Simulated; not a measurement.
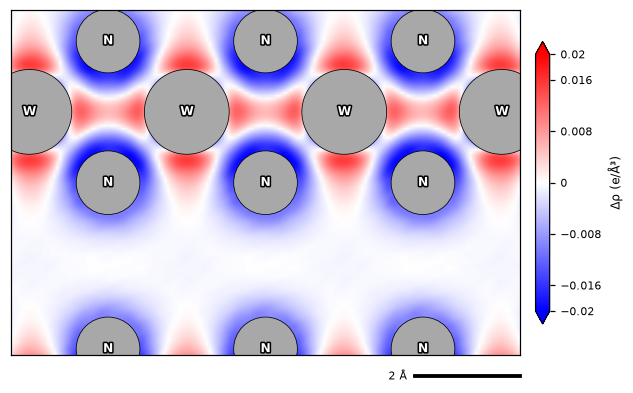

WN₂. Difference of the valence pseudo-densities of two functionals at the same geometry, on the (110) plane of the calculation cell: one of PBE and r2SCAN less the other.

Both computed with an electronic-structure code (plane waves, PAW), on the same k-point mesh. Grey discs cover the atomic cores.

```yaml
crystal:
  lattice:
    - [3.00591, 0.00000, 0.00000]
    - [-1.50296, 0.86773, 4.74264]
    - [1.50296, -2.60320, 0.00000]
  atoms:
    - { symbol: W, position: [0.00000, 0.00000, 0.00000] }
    - { symbol: N, position: [0.26020, 0.78059, 0.26020] }
    - { symbol: N, position: [0.73980, 0.21941, 0.73980] }
```

Q: Which was subtracted from which, and what does the map show?

A: It is PBE less r2SCAN. Against r2SCAN, PBE gives more density around W (+0.006 e/Å³ on average at 1.1 Å from the nucleus) and less density around N (−0.012 e/Å³ on average at 0.8 Å from the nucleus).

Timing: of two timed runs behind this (inputs of 3 atoms), the shorter needed 37 s of wall time and the longer 2.9 min, on one thread of Intel Xeon 6975P-C (Granite Rapids) or Intel Xeon at 2.5 GHz (Skylake/Cascade Lake). The hosts were shared, and the program was a development build.
